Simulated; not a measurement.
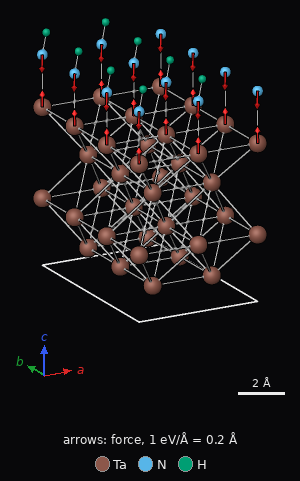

Starting geometry of a slab of composition Ta$_{4}$HN (cut from the Fm-3m phase) with the computed forces as red arrows. A ball-and-stick model of the 2 × 3 repeat of the cell, outlined in the plane, without the vacuum, seen from a free direction.

Case: NH put at a top Ta site. The slab is the (1 0 0) face of Ta with NH on it. 2 atoms are held fixed.

Theory: DFT PBEsol, scalar-relativistic, plane waves, PAW. Set-up: plane-wave cutoff 420 eV; k-point mesh 10 × 10 × 1; occupations gaussian; smearing width 0.1 eV; no spin polarisation; dipole correction; atoms relaxed in a fixed cell; force threshold 0.03 eV/Å; at most 70 steps.

> What follows when this structure is relaxed?

It isn't relaxed: the largest force vector, on the N atom, is 4.56 eV/Å. The final displacements follow the starting forces only in part (cosine between the two patterns 0.31). The energy falls by 3.830 eV per cell of the calculation in 15 accepted moves (16 points after the start). The largest force component left free by the constraints goes from 4.6 to 0.016 eV/Å. 1 step only repeated the SCF at the same geometry. The N atom moves most: 1.72 Å at 59° to the normal (−c side). By element the largest moves are N 1.72 Å, H 1.54 Å, Ta 0.20 Å. The lattice vectors keep their values. Among the contacts that change: N–Ta 3.818 → 1.987 Å, N–Ta 2.420 → 1.987 Å, Ta–Ta 2.894 → 3.006 Å, Ta–Ta 3.040 → 3.069 Å. New near contacts form, among them: N–Ta (3.82 → 1.99 Å). Bond angles that change, for instance: Ta–N–H 168.7° → 132.0°. The run took 2.9 min on 2 threads of Intel(R) Xeon(R) 6975P-C (Granite Rapids) (shared host), peak memory 0.73 GiB.

Limits of the set-up: the periodic images lie only 3.0 Å apart, so the values are limited by the cell's size.
